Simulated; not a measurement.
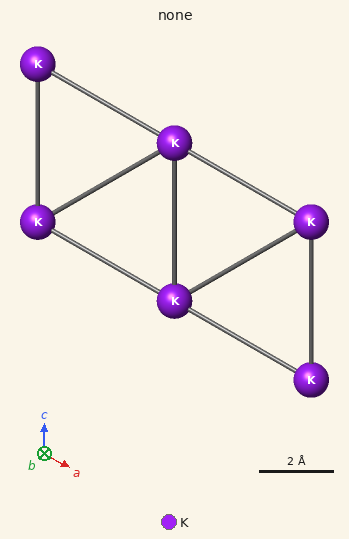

Crystalline K (set up in Im-3m), relaxed (cell and atoms) with several dispersion corrections. The picture shows the result with none. A ball-and-stick model of the cell of the calculation, repeated 2 × 1 × 1 with one cell outlined, seen along the b axis.

Computed with an electronic-structure code: PBE, built-in PAW. (plane-wave cutoff 420 eV; k-point mesh 7 × 7 × 7; occupations fermi-dirac; smearing width 0.05 eV; no spin polarisation; cell and atoms relaxed; force threshold 0.01 eV/Å)

| dispersion correction | volume (Å³/atom) | a (Å) |
| --- | --- | --- |
| none | 73.250 | 4.565 |
| D3(BJ)-ATM | ? | ? |
| D3(BJ) | 69.014 | 4.476 |
| D4 | 70.053 | 4.498 |

Q: Fill in the missing row.

A: With D3(BJ)-ATM the volume falls between D3(BJ) (69.014) and D4 (70.053). The calculation gives 69.213 Å³/atom (a = 4.480 Å). In order of volume: D3(BJ) < D3(BJ)-ATM < D4 < none; the spread is 6.1 %.

Whether another phase lies lower wasn't checked.

Timing: 4 timed runs behind this took 2.1 to 3.2 s of wall time each, on 2 threads of Arm Neoverse V2. For example: PBE cell relaxation, 2.1 s; PBE+D4 cell relaxation, 3.2 s. The times give a sense of scale, and aren't a controlled comparison. The hosts were shared, so the times are rough. The program was a development build.
